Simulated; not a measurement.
System: Ga3Se.

Input

```
crystal:
  lattice:
    - [4.4084262922, 0.0, 0.0]
    - [0.0, 4.4084262922, 0.0]
    - [0.0, 0.0, 4.4084262922]
  atoms:
    - { symbol: Ga, position: [0.0, 0.5, 0.5] }
    - { symbol: Ga, position: [0.5, 0.0, 0.5] }
    - { symbol: Ga, position: [0.5, 0.5, 0.0] }
    - { symbol: Se, position: [0.0, 0.0, 0.0] }
basis:
  ecutwfc: 420
kpoints:
  mp_grid: { grid: [10, 10, 10] }
  band_path:
    path:
      - [[0.0, 0.0, 0.0], [0.0, 0.5, 0.0], [0.5, 0.5, 0.0], [0.0, 0.0, 0.0], [0.5, 0.5, 0.5], [0.0, 0.5, 0.0]]
      - [[0.5, 0.5, 0.5], [0.5, 0.5, 0.0]]
    npoints: 14
hamiltonian:
  xc: pbe
scf:
  occupations: { method: gaussian, width: 0.1 }
  n_extra_bands: 10
output:
  forces: true
  stress: true
  eigenvalues: true
  populations: true
  dos: { projected: true, de: 0.02, nscf_kmesh: { grid: [12, 12, 12] } }
  bader: true
  write_density: true
  write_potential: true
  elf: true
  volumetric_format: npy
```

Run with:

```sh
dft run input.yaml --threads 1 --pin off --max-ram 2560MiB --backend cpu --events-out ev --progress --plain --runs-dir out
```

Below, planes, directions and counts refer to the conventional cell (a = 4.41 Å, b = 4.41 Å, c = 4.41 Å, α = 90.00°, β = 90.00°, γ = 90.00°).

Space group Pm-3m; a structure taken from a database or generated by program, which may or may not match a known phase; computed without spin polarisation.

Computed with DFT PBE, scalar-relativistic, plane waves, PAW.

What will maps of the valence pseudo-density and electron localisation function show?

Answer. Ga–Se (3.12 Å): ρ is about 0.16 e/Å³ halfway; the ELF is about 0.25 at the midpoint.
Bader's partition of the density gives Ga +0.25 and Se −0.76 e.

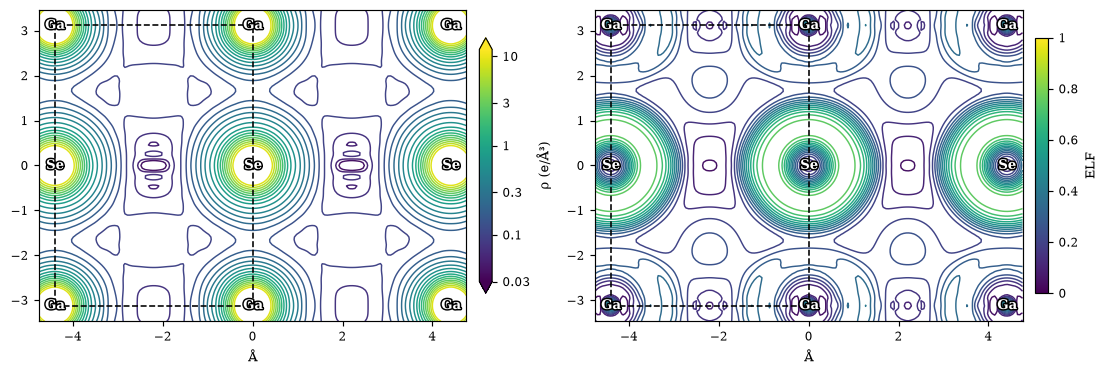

Computed valence pseudo-density and electron localisation function on the (110) plane of the conventional cell, in this order. 

In a PAW calculation such maps are meaningful between the atoms, not at the nuclei.

Run time: a run of the PBE single point behind this (4 atoms in its input) took 33 s (wall time) on one thread of Arm Neoverse V2, with a peak memory of 0.46 GiB. The host was shared, so the time is rough. The program was a development build.
